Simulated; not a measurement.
A series of calculations on SnO2

Part 1: Relaxation

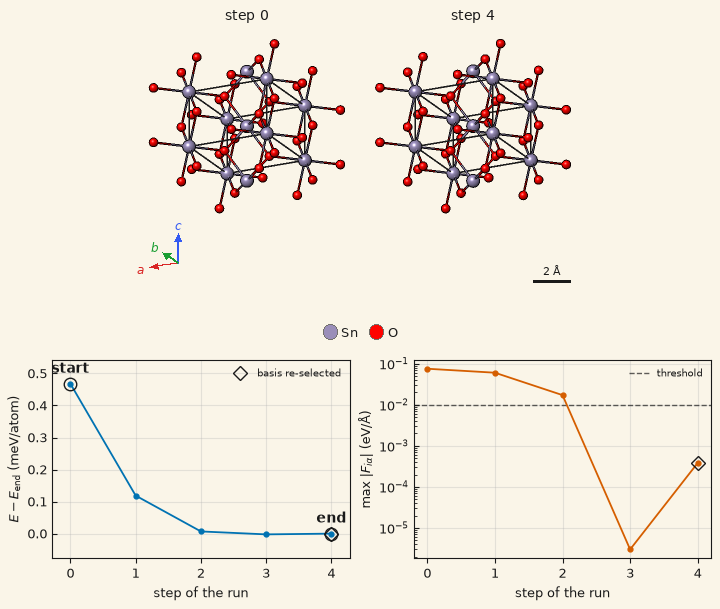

First and last geometry of a relaxation of crystalline SnO$_{2}$ (set up in P4_2/mnm), with the history of the run. A ball-and-stick model of the cell of the calculation, seen from a free direction.

Case: volume × 0.97, shape and atoms relaxed.

The calculation used DFT PBE, scalar-relativistic, plane waves, PAW. Set-up: plane-wave cutoff 420 eV; k-point mesh 6 × 6 × 8; occupations gaussian; smearing width 0.02 eV; no spin polarisation; cell relaxed at fixed volume; force threshold 0.01 eV/Å; at most 30 steps.

Question: Read the history and describe the run.

Answer: It converged. No atom moves by more than 0.005 Å relative to the cell. The drawn cell changes at constant volume: a = b 4.779 → 4.767 Å (−0.2 %), c 3.205 → 3.221 Å (+0.5 %). Among the contacts that change: O–Sn 2.072 → 2.063 Å. The space group stays P4_2/mnm (No. 136). After 3 accepted moves (4 points after the start) the energy has fallen by 0.5 meV per atom. Largest force component: 0.075 eV/Å at the start, 0.00038 eV/Å at the end. The pressure goes from 5.96 to 5.57 GPa. The SCF was repeated once at an unchanged geometry on a basis and grid sized afresh for the cell, which shifted the energy by less than 0.05 meV per atom at most. The run took 16 s on 2 threads of Arm Neoverse V1 (shared host), peak memory 0.4 GiB.

| step | E − E(0), meV/atom | largest force component, eV/Å | pressure, GPa | note |
| --- | --- | --- | --- | --- |
| 0 | 0.00 | 0.0754 | 5.96 |  |
| 1 | -0.35 | 0.0603 | 5.73 |  |
| 2 | -0.46 | 0.0172 | 5.55 |  |
| 3 | -0.47 | 0.0000 | 5.57 |  |
| 4 | -0.47 | 0.0004 | 5.57 | same geometry, new basis |

Part 2: Relaxation

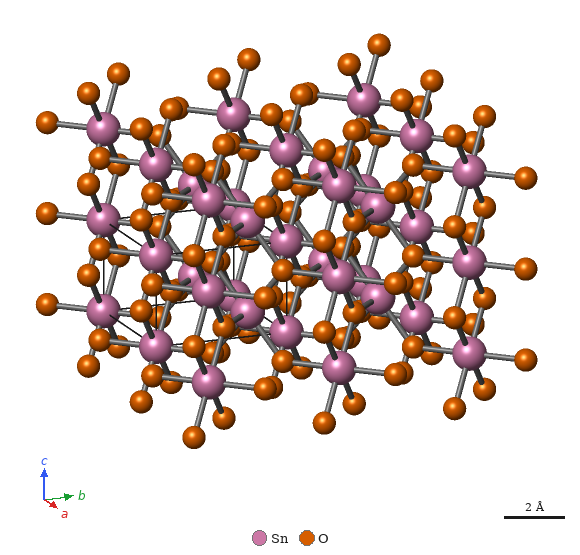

This is the input geometry for a relaxation of crystalline SnO2 (set up in P4_2/mnm) (coarse preliminary run). A ball-and-stick model of the cell of the calculation, repeated 2 × 2 × 2 with one cell outlined, seen slightly off an axis.

Computed with DFT PBE, scalar-relativistic, plane waves, PAW.

Input file:
```yaml
crystal:
  lattice:
    - [4.738, 0.0, 0.0]
    - [0.0, 4.738, 0.0]
    - [0.0, 0.0, 3.1865]
  atoms:
    - { symbol: Sn, position: [0.0, 0.0, 0.0] }
    - { symbol: Sn, position: [0.5, 0.5, 0.5] }
    - { symbol: O, position: [0.3071, 0.3071, 0.0] }
    - { symbol: O, position: [0.1929, 0.8071, 0.5] }
    - { symbol: O, position: [0.6929, 0.6929, 0.0] }
    - { symbol: O, position: [0.8071, 0.1929, 0.5] }
basis:
  ecutwfc: 420
kpoints:
  mp_grid: { grid: [4, 4, 6] }
hamiltonian:
  xc: pbe
scf:
  occupations: { method: gaussian, width: 0.1 }
output:
  forces: true
  stress: true
  eigenvalues: true
relax:
  adjacent_minimum: "off"
  f_tol: 0.05
  max_steps: 80
  cell: { stress_tol: 0.5 }
```

Launched with:
```bash
dft run input.yaml --threads 2 --pin off --max-ram 5120MiB --backend cpu --events-out ev --progress --plain --runs-dir out
```

Question: Where does the relaxation end?

Answer: No atom moves by more than 0.005 Å relative to the cell. The drawn cell changes as follows: a = b 4.738 → 4.826 Å (+1.9 %), c 3.187 → 3.239 Å (+1.6 %); the volume changes by +5.5 %. Some distances before and after: Sn1–O4 2.052 → 2.089 Å, Sn1–O3 2.058 → 2.092 Å. The space group stays P4_2/mnm (No. 136). The energy falls by 21.5 meV per atom in 3 accepted moves (5 points after the start). Largest force component: 0.19 eV/Å at the start, 0.0014 eV/Å at the end. Pressure: 11.07 GPa at the start and 0.02 GPa at the end. At 2 points the geometry stayed and the basis and grid were re-selected for the new cell (energy shift of 4.0 meV per atom at most each time). The run took 12 s on 2 threads of Arm Neoverse V1 (shared host), peak memory 0.37 GiB.

After the run, drawn alike:

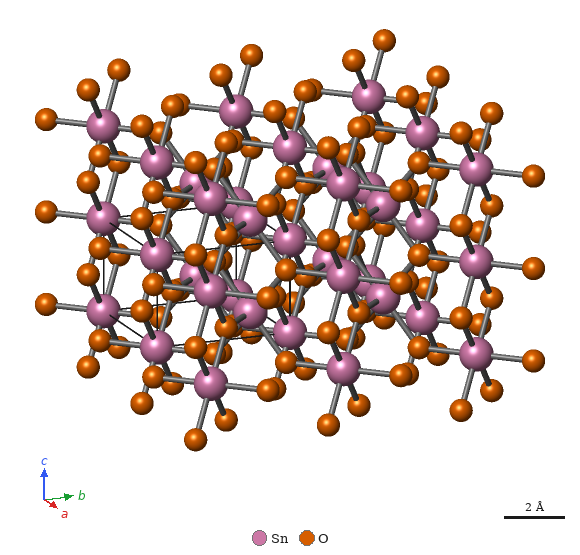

Part 3: A change

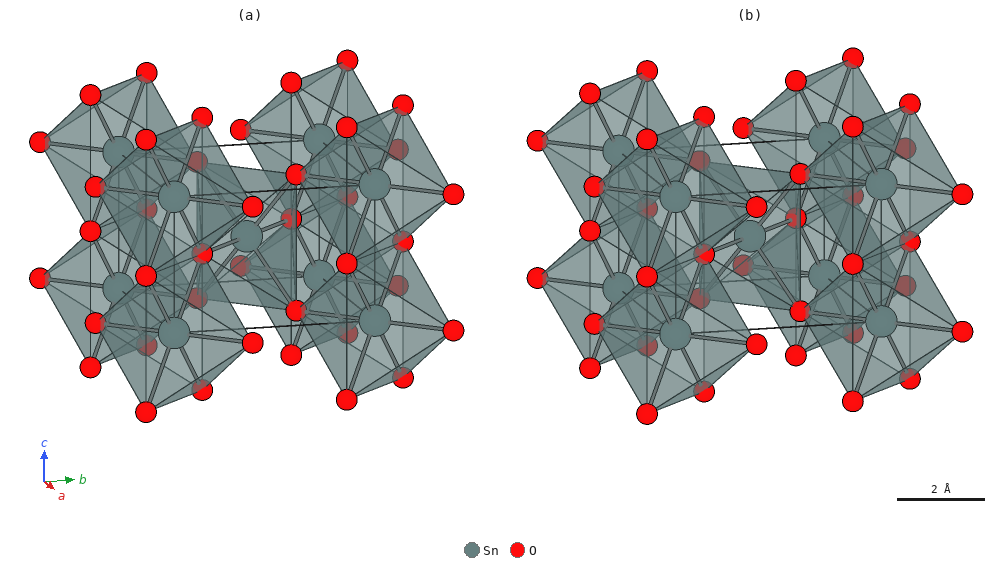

Left: a crystal of SnO2 (set up in P4_2/mnm). Right: the same structure after one change, at the same scale. A polyhedral model of the cell of the calculation, seen slightly off an axis.

Level of theory: DFT PBE, scalar-relativistic, plane waves, PAW. Set-up: plane-wave cutoff 420 eV; k-point mesh 6 × 6 × 8; occupations gaussian; smearing width 0.02 eV; no spin polarisation.

### What was changed?

The volume is changed by +6.0 %. The cell's shape and the atoms are relaxed at that volume.

### What does the change do?

The energy rises by 20.6 meV per atom. The pressure goes from 0.0 to −8.2 GPa. The volume changes by +6.0 %, with a = b 4.827 → 4.950 Å (+2.5 %), c 3.238 → 3.265 Å (+0.8 %). The largest moves relative to the cell, 0.012 Å, are those of O atoms. Sn stays in place. Some distances before and after: O–Sn 2.091 → 2.113 to 2.158 Å. The space group stays P4_2/mnm (No. 136).
